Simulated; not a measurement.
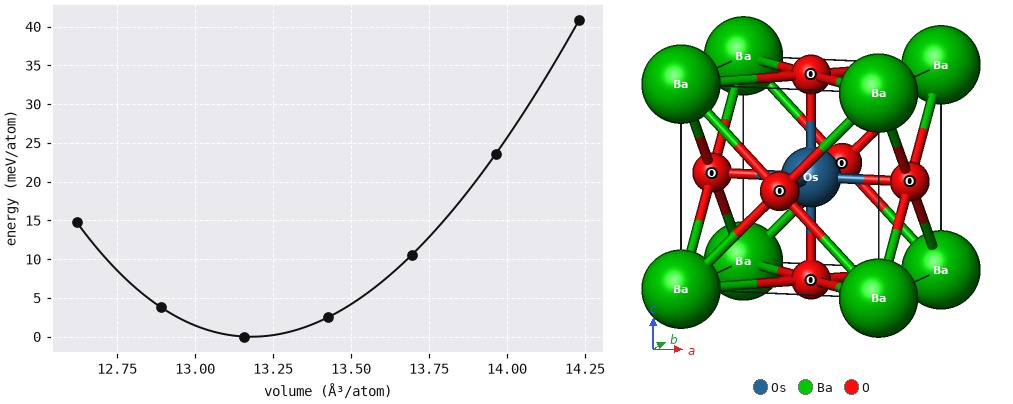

The plot gives the computed energy against volume for BaOsO₃, space group Pm-3m (No. 221). The conventional cell is drawn beside the plot.

The given structure:
```
CELL_PARAMETERS angstrom
4.06423 0.00000 0.00000
0.00000 4.06423 0.00000
0.00000 0.00000 4.06423
ATOMIC_POSITIONS crystal
Os 0.50000 0.50000 0.50000
Ba 0.00000 0.00000 0.00000
O 0.50000 0.50000 0.00000
O 0.50000 0.00000 0.50000
O 0.00000 0.50000 0.50000
```

Method: plane-wave DFT, no spin polarisation; energies at scaled volumes of the given cell, shape and fractions fixed, counted from the fit's minimum, third-order Birch-Murnaghan fit. Level: PBE.

k mesh 7×7×7; occupations Fermi–Dirac; smearing width 0.05 eV; potentials built-in PAW; wave cutoff 420 eV; density cutoff 1680 eV.

From this curve and the settings, what does the calculation give for the pressure at the same points?

The pressure falls from 8.76 GPa at volume 12.62 Å³/atom to −11.56 GPa at 14.23 Å³/atom, and changes sign near 13.18 Å³/atom.

```tsv
volume (Å³/atom)	pressure (GPa)
12.62	8.76
12.89	4.30
13.16	0.33
13.43	-3.20
13.70	-6.33
13.96	-9.11
14.23	-11.56
```

Run time: the PBE equation of state behind this (5 atoms in its input) needed 10 s of wall time on 2 threads of Arm Neoverse V2. The host was shared, and the program was a development build.
